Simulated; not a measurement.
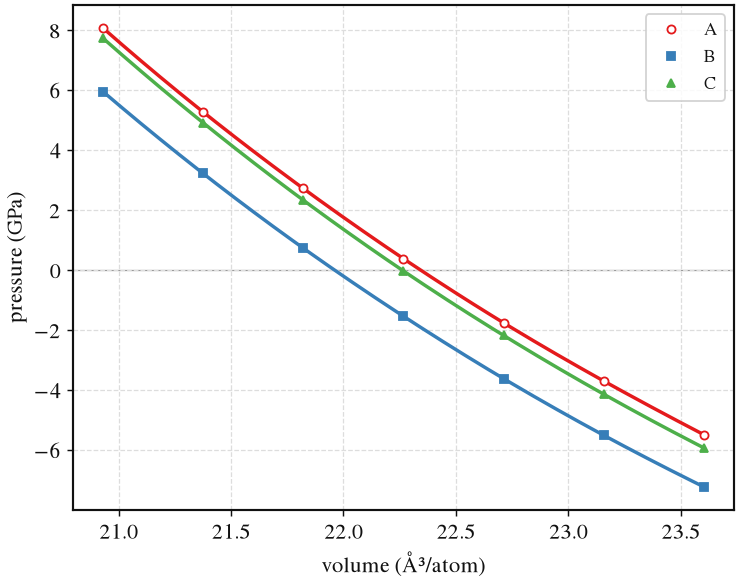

Plotted: pressure against volume, with one curve for each functional, for C (space group P6/mmm). The labels are replaced by letters. In alphabetical order the cases are: LDA; PBEsol; r2SCAN.

Computed with an electronic-structure code: plane-wave DFT, no spin polarisation; energies at scaled volumes of the given cell, shape and fractions fixed, counted from the fit's minimum, third-order Birch-Murnaghan fit. All runs: no spin polarisation.

k mesh 12×12×3; occupations Fermi–Dirac; smearing width 0.05 eV; potentials built-in PAW.

Which letter stands for which functional?

Answer. A: PBEsol; B: LDA; C: r2SCAN.

Keep in mind: shape and atomic fractions are frozen while scaling, which makes layered, chain and framework solids too stiff.

Cost: 24 timed runs behind this (inputs of 2 atoms) took 1.3 to 26 s of wall time each (median 1.9 s), on 2 threads of Intel Xeon at 2.5 GHz (Skylake/Cascade Lake). The hosts were shared, so the times are rough. The program was a development build.
